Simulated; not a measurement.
# Geometry relaxation of TaW (part 2 of 2)

The same run, continued: TaW (interface cell, 8 atoms in the cell); DFT PBE, scalar-relativistic, plane waves, PAW, no spin polarisation; cutoff 420 eV, 12×12×2 k-mesh, Gaussian smearing of 0.1 eV. The structure derives from an entry of the Crystallography Open Database. It belongs to a series of runs on one base structure; here: coherent stack.

Output, continued:
```
--- Forces (eV/Å), atoms counted from 1 ---
  atom   1  Ta    -0.00562037    -0.00324492    -0.00207326
  atom   2  Ta    -0.00528282    -0.00305004     0.00402471
  atom   3  Ta     0.00528282     0.00305004    -0.00402471
  atom   4  Ta     0.00562037     0.00324492     0.00207326
  atom   5  W     -0.00191224    -0.00110403    -0.00117875
  atom   6  W     -0.00998881    -0.00576704     0.01194588
  atom   7  W      0.00998881     0.00576704    -0.01194588
  atom   8  W      0.00191224     0.00110403     0.00117875
  max |Σ_I F_I| component: 1.08e-18 eV/Å
--- Stress (GPa, compression-positive) ---
        3.835352       0.355028      -0.093090
        0.355028       3.425401      -0.053745
       -0.093090      -0.053745       0.064074
  P = ⅓ Tr σ = 2.4416 GPa (24.416 kbar)
--- Band table (eV; the first three rows and the last of 86) ---
  k-point 0: bands = ["-53.8847", "-53.8125", "-53.6860", "-53.6777", "-47.7159", "-47.6761", "-47.6224", "-47.6161", "-18.6779", "-18.2974", "-17.9199", "-17.9070", "-17.8095", "-17.8034", "-17.7896", "-17.6645", "-17.6557", "-17.6391", "-17.6250", "-17.4739", "-14.6700", "-14.3859", "-14.0366", "-13.8652", "-13.8635", "-13.8152", "-13.8144", "-13.7975", "-13.7611", "-13.7574", "-13.7392", "-13.7366", "11.0562", "11.9152", "12.0796", "13.6225", "13.6384", "14.3663", "14.6902", "15.0333", "18.4498", "18.4591", "18.5307", "18.5341", "18.9803", "19.0917", "19.0952", "19.1029", "19.2024", "19.2189", "19.7523", "19.9035", "19.9769", "19.9946", "20.0545", "20.0596", "20.1686", "20.1801", "20.4072", "20.4186", "20.4692", "20.4721", "20.7248", "21.4729", "21.9317"]
  k-point 1: bands = ["-53.8847", "-53.8125", "-53.6860", "-53.6777", "-47.7159", "-47.6761", "-47.6224", "-47.6161", "-18.6779", "-18.2974", "-17.9199", "-17.9070", "-17.8095", "-17.8034", "-17.7896", "-17.6645", "-17.6556", "-17.6391", "-17.6250", "-17.4739", "-14.6699", "-14.3860", "-14.0365", "-13.8652", "-13.8635", "-13.8152", "-13.8144", "-13.7976", "-13.7611", "-13.7574", "-13.7392", "-13.7366", "11.0946", "11.6313", "12.7168", "12.8116", "14.2336", "14.2782", "14.6128", "15.0287", "18.4514", "18.4605", "18.5311", "18.5346", "19.0116", "19.0922", "19.0981", "19.1945", "19.2040", "19.3428", "19.4182", "19.4198", "20.0709", "20.0825", "20.0956", "20.1067", "20.3622", "20.4283", "20.4285", "20.4626", "20.4634", "20.5385", "20.6216", "21.3077", "21.8460"]
  k-point 2: bands = ["-53.8802", "-53.8099", "-53.6840", "-53.6763", "-47.7110", "-47.6721", "-47.6189", "-47.6130", "-18.6597", "-18.3043", "-17.9457", "-17.9300", "-17.9032", "-17.8186", "-17.7302", "-17.7053", "-17.6710", "-17.6643", "-17.6321", "-17.4717", "-14.6520", "-14.3812", "-14.0527", "-13.9138", "-13.8801", "-13.8586", "-13.8344", "-13.8283", "-13.7915", "-13.7727", "-13.7692", "-13.7461", "11.3103", "11.9885", "12.5341", "13.4651", "14.1844", "14.5680", "14.8890", "15.2733", "18.2234", "18.2543", "18.4285", "18.5263", "18.6601", "18.7278", "19.0334", "19.0870", "19.1949", "19.2943", "19.3420", "19.6119", "19.6966", "19.9225", "20.1461", "20.2041", "20.3249", "20.3789", "20.4608", "20.4973", "20.6291", "20.6961", "20.8117", "21.0401", "21.5411"]
  k-point 85: bands = ["-53.8056", "-53.7823", "-53.6582", "-53.6580", "-47.6362", "-47.6208", "-47.5700", "-47.5697", "-18.6579", "-18.5979", "-18.4122", "-18.3431", "-18.1136", "-17.9650", "-17.9307", "-17.8502", "-17.7746", "-17.7736", "-17.7115", "-17.6334", "-14.7188", "-14.6530", "-14.5942", "-14.5464", "-14.1378", "-14.1198", "-14.0881", "-14.0296", "-14.0137", "-13.9278", "-13.9051", "-13.8816", "14.4156", "14.4888", "15.0068", "15.0480", "15.4891", "15.6841", "15.6893", "16.0131", "16.0156", "16.2085", "16.9595", "17.0401", "18.2003", "18.2400", "18.3112", "19.2454", "19.2462", "19.2879", "19.6661", "19.8454", "19.9280", "20.0149", "20.2890", "20.5007", "20.5140", "20.5572", "22.1860", "22.2493", "22.5868", "22.6721", "23.6644", "23.8887", "24.2292"]
--- Relaxed structure (4 steps of the walk, 3 accepted, 1 SCFs on fresh bases) ---
  F+E_penalty+E_count = -81265.74778103 eV   max|allowed force component| = 1.195e-2 eV/Å   (the final SCF, on the basis selected at the relaxed cell)
  cell:  # Å, volume = 139.6998 Å³
    - [2.986124360457494, -6.931755981656743e-7, -0.0026777703671102917]
    - [-1.493062780586428, 2.5860605948078352, 4.2190289536941315e-12]
    - [11.809816191797557, 6.818400557536562, 18.076322731028736]
  atoms:
    - { symbol: Ta, position: [0.5199527987623185, 0.25997639940615935, 0.02736678720619697] }
    - { symbol: Ta, position: [0.4856708388816374, 0.24283541946581888, 0.160123920464117] }
    - { symbol: Ta, position: [0.449129734418362, 0.22456486723418123, 0.2940983224858831] }
    - { symbol: Ta, position: [0.4148477745376806, 0.20742388729384076, 0.4268554557438031] }
    - { symbol: W, position: [0.4097075120098812, 0.20485375602994127, 0.5511866002056611] }
    - { symbol: W, position: [0.45206427934584914, 0.2260321396979248, 0.6674713503385141] }
    - { symbol: W, position: [0.4827362939541491, 0.24136814700207587, 0.786750892611486] }
    - { symbol: W, position: [0.5250930612901161, 0.2625465306700594, 0.903035642744339] }
--- Löwdin populations: 8 sites ---
  site symbol       q [e]
     0     Ta     12.8963
     1     Ta     12.9027
     2     Ta     12.9027
     3     Ta     12.8963
     4      W     13.8730
     5      W     13.8593
     6      W     13.8593
     7      W     13.8730
  spilling = 0.008678 (of n_electrons = 108.000000)
```

File populations.tsv:
```
# site	symbol	l	j	q
# orbitals = lowdin
# n_electrons = 108.000000
# spilling = 0.008678
0	Ta	0_5S	-	1.954095
0	Ta	0_6S	-	0.893116
0	Ta	1_5P	-	5.983132
0	Ta	2_5D	-	4.065970
1	Ta	0_5S	-	1.954481
1	Ta	0_6S	-	0.892956
1	Ta	1_5P	-	5.983067
1	Ta	2_5D	-	4.072228
2	Ta	0_5S	-	1.954481
2	Ta	0_6S	-	0.892956
2	Ta	1_5P	-	5.983067
2	Ta	2_5D	-	4.072228
3	Ta	0_5S	-	1.954095
3	Ta	0_6S	-	0.893116
3	Ta	1_5P	-	5.983132
3	Ta	2_5D	-	4.065970
4	W	0_5S	-	1.961874
4	W	0_6S	-	0.888906
4	W	1_5P	-	5.985742
4	W	2_5D	-	5.036480
5	W	0_5S	-	1.963516
5	W	0_6S	-	0.900939
5	W	1_5P	-	5.987556
5	W	2_5D	-	5.007334
6	W	0_5S	-	1.963516
6	W	0_6S	-	0.900939
6	W	1_5P	-	5.987556
6	W	2_5D	-	5.007334
7	W	0_5S	-	1.961874
7	W	0_6S	-	0.888906
7	W	1_5P	-	5.985742
7	W	2_5D	-	5.036480
```

Trajectory as extended XYZ (Å, eV, eV/Å), 5 frames, from step=1 to step=5:
```
8
Lattice="2.9861 0.0000 0.0000 -1.4931 2.5861 0.0000 11.8262 6.8279 18.3049" Properties=species:S:1:pos:R:3:forces:R:3 step=1 energy=-81265.71929 pressure_GPa=-0.40
Ta    1.4931    0.8620    0.5000   -0.0249  -0.0144  -0.0172
Ta    2.9861    1.7240    2.9382   -0.0024  -0.0014  -0.1025
Ta    4.4792    2.5861    5.3763    0.0024   0.0014   0.1025
Ta    5.9723    3.4481    7.8145    0.0249   0.0144   0.0172
W     7.4505    4.3016   10.1026   -0.0291  -0.0168   0.0694
W     8.9140    5.1465   12.2407   -0.0157  -0.0091  -0.3165
W    10.3775    5.9915   14.3787    0.0157   0.0091   0.3165
W    11.8410    6.8364   16.5168    0.0291   0.0168  -0.0694
8
Lattice="2.9861 -0.0000 -0.0027 -1.4931 2.5861 0.0000 11.8096 6.8182 17.7251" Properties=species:S:1:pos:R:3:forces:R:3 step=2 energy=-81265.67678 pressure_GPa=7.39 accepted=F
Ta    1.4849    0.8573    0.5031    0.0291   0.0168  -0.1656
Ta    2.9795    1.7202    2.8256   -0.0124  -0.0071   0.3369
Ta    4.4783    2.5855    5.2230    0.0124   0.0071  -0.3369
Ta    5.9728    3.4484    7.5455   -0.0291  -0.0168   0.1656
W     7.4241    4.2863    9.7466    0.0232   0.0134  -0.0667
W     8.8958    5.1360   11.8096   -0.0154  -0.0089   0.2904
W    10.3715    5.9880   13.9640    0.0154   0.0089  -0.2904
W    11.8432    6.8377   16.0271   -0.0232  -0.0134   0.0667
8
Lattice="2.9861 0.0000 -0.0014 -1.4931 2.5861 0.0000 11.8177 6.8229 18.1039" Properties=species:S:1:pos:R:3:forces:R:3 step=3 energy=-81265.74768 pressure_GPa=2.17
Ta    1.4901    0.8603    0.4946   -0.0116  -0.0067  -0.0094
Ta    2.9821    1.7217    2.8992   -0.0051  -0.0029  -0.0130
Ta    4.4793    2.5861    5.3227    0.0051   0.0029   0.0130
Ta    5.9714    3.4476    7.7273    0.0116   0.0067   0.0094
W     7.4359    4.2931    9.9809   -0.0132  -0.0076  -0.0014
W     8.9033    5.1403   12.0872   -0.0111  -0.0064  -0.0527
W    10.3758    5.9904   14.2386    0.0111   0.0064   0.0527
W    11.8432    6.8377   16.3449    0.0132   0.0076   0.0014
8
Lattice="2.9861 -0.0000 -0.0027 -1.4931 2.5861 0.0000 11.8098 6.8184 18.0763" Properties=species:S:1:pos:R:3:forces:R:3 step=4 energy=-81265.74838 pressure_GPa=2.44
Ta    1.4877    0.8589    0.4933   -0.0056  -0.0032  -0.0021
Ta    2.9787    1.7198    2.8932   -0.0053  -0.0031   0.0040
Ta    4.4791    2.5860    5.3150    0.0053   0.0031  -0.0040
Ta    5.9702    3.4469    7.7149    0.0056   0.0032   0.0021
W     7.4270    4.2880    9.9623   -0.0019  -0.0011  -0.0011
W     8.8952    5.1356   12.0642   -0.0100  -0.0058   0.0119
W    10.3725    5.9886   14.2203    0.0100   0.0058  -0.0119
W    11.8407    6.8362   16.3222    0.0019   0.0011   0.0011
8
Lattice="2.9861 -0.0000 -0.0027 -1.4931 2.5861 0.0000 11.8098 6.8184 18.0763" Properties=species:S:1:pos:R:3:forces:R:3 step=5 energy=-81265.74778 pressure_GPa=2.44
Ta    1.4877    0.8589    0.4933   -0.0056  -0.0032  -0.0021
Ta    2.9787    1.7198    2.8932   -0.0053  -0.0031   0.0040
Ta    4.4791    2.5860    5.3150    0.0053   0.0031  -0.0040
Ta    5.9702    3.4469    7.7149    0.0056   0.0032   0.0021
W     7.4270    4.2880    9.9623   -0.0019  -0.0011  -0.0012
W     8.8952    5.1356   12.0642   -0.0100  -0.0058   0.0119
W    10.3725    5.9886   14.2203    0.0100   0.0058  -0.0119
W    11.8407    6.8362   16.3222    0.0019   0.0011   0.0012
```

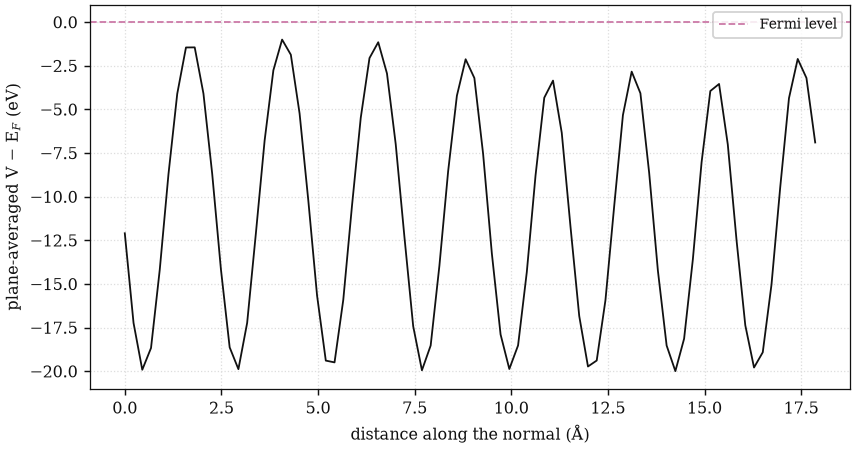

Fig. 1: Plane average of the electrostatic potential energy of an electron across the cell, from the Fermi level.

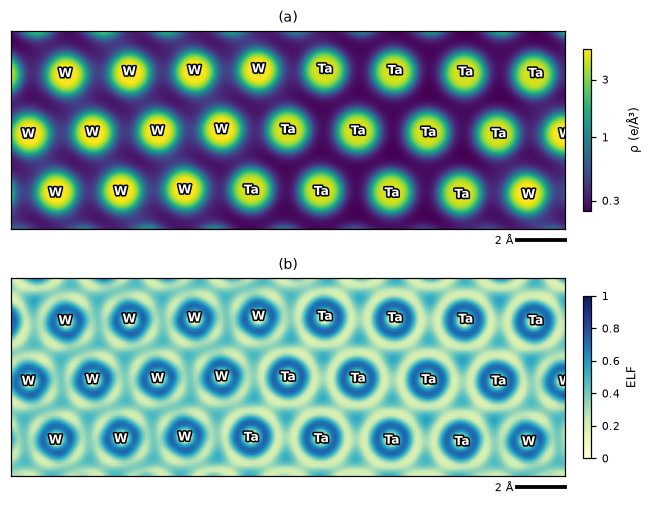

Fig. 2: (a) valence electron density; (b) ELF on the (11̄0) plane of the calculation cell. The section cuts through Ta and W sites. W–W (2.70 Å): ρ at the midpoint is about 0.46 e/Å³; the ELF is about 0.40 at the midpoint (no shared electron pair). Ta–W (2.81 Å): ρ at the midpoint is about 0.37 e/Å³; the ELF is about 0.35 at the midpoint (no shared electron pair). Ta–Ta (2.95 Å): ρ at the midpoint is about 0.28 e/Å³; the ELF is about 0.30 at the midpoint; no shared electron pair. W–W (2.75 Å): the density is about 0.42 e/Å³ at the midpoint; the ELF is about 0.40 at the midpoint; no shared electron pair. Ta–W (2.85 Å): ρ at the midpoint is about 0.34 e/Å³; the ELF is about 0.35 at the midpoint (no localised pair between them). Away from the nuclei the density in this plane falls to 0.25 e/Å³ at its lowest. The strong features right at Ta and W lie inside the PAW spheres (semicore, d or f shells) and say nothing about bonding. In a PAW calculation such maps are meaningful between the atoms, not at the nuclei.

The run was set up as follows.

Input file:
```yaml
crystal:
  lattice:
    - [2.9861255611, 0.0, 0.0]
    - [-1.4930627806, 2.5860605948, 0.0]
    - [11.8262372022, 6.8278812322, 18.3048806199]
  atoms:
    - { symbol: Ta, position: [0.5224284446, 0.2612142223, 0.0273151194] }
    - { symbol: Ta, position: [0.485743006, 0.242871503, 0.1605124541] }
    - { symbol: Ta, position: [0.4490575673, 0.2245287837, 0.2937097888] }
    - { symbol: Ta, position: [0.4123721287, 0.2061860644, 0.4269071236] }
    - { symbol: W, position: [0.4123721287, 0.2061860644, 0.5519071236] }
    - { symbol: W, position: [0.4490575673, 0.2245287837, 0.6687097888] }
    - { symbol: W, position: [0.485743006, 0.242871503, 0.7855124541] }
    - { symbol: W, position: [0.5224284446, 0.2612142223, 0.9023151194] }
basis:
  ecutwfc: 420
kpoints:
  mp_grid: { grid: [12, 12, 2] }
hamiltonian:
  xc: pbe
scf:
  occupations: { method: gaussian, width: 0.1 }
output:
  forces: true
  stress: true
  eigenvalues: true
  populations: true
  write_density: true
  write_potential: true
  elf: true
  volumetric_format: npy
relax:
  adjacent_minimum: "off"
  f_tol: 0.02
  max_steps: 70
  cell: { fix: [a, b, gamma], stress_tol: 0.15 }
```

Run as:
```bash
dft run input.yaml --threads 1 --pin off --max-ram 2560MiB --backend cpu --events-out ev --progress --plain --runs-dir out
```

Results in brief:

- outcome: converged
- electrons treated: 108
- free energy: −81265.7478 eV
- Fermi energy: 19.793 eV
- gap on the k-point mesh: none (metallic)
- final volume: 139.70 Å³
- largest force (length of the vector) at the end: 0.017 eV/Å
- hardware: 1 thread of Intel Xeon @ 2.50GHz (Skylake/Cascade Lake), 32 GiB of memory available, shared host
- wall time: 4 min
- peak memory: 0.87 GiB

Remarks:

Spin–orbit coupling is left out, which matters for Ta and W.
